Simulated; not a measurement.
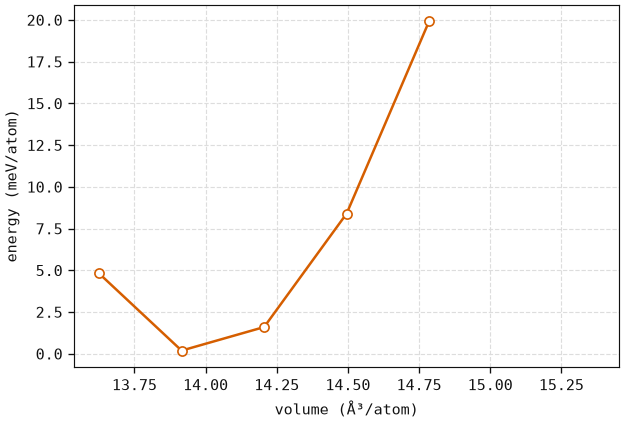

The picture above shows the energy against volume for SnO₂, space group R-3m (No. 166).

Cell as given: a = 5.151 Å, b = 5.151 Å, c = 5.151 Å, α = 36.59°, β = 36.59°, γ = 36.59°; 3 atoms.

Calculation: plane-wave DFT, no spin polarisation; energies at scaled volumes of the given cell, shape and fractions fixed, counted from the fit's minimum, third-order Birch-Murnaghan fit. Level: PBEsol.

- k mesh: 10×10×10
- occupations: Fermi–Dirac
- smearing width: 0.05 eV
- potentials: built-in PAW
- wave cutoff: 420 eV
- density cutoff: 1680 eV

The points at volume 15.08 Å³/atom and 15.37 Å³/atom are left out of the plot. What values does the calculation give there?

```
volume (Å³/atom)  energy (meV/atom)
           15.08              35.72
           15.37              55.23
```

Caveats: the atomic fractions, and in a volume scan the shape, are frozen while scaling, which makes layered, chain and framework solids too stiff.

Timing: a run of the PBEsol equation of state behind this (3 atoms in its input) needed 33 s of wall time on one thread of Intel Xeon at 2.3 GHz. The host was shared with other jobs. The program was a development build.
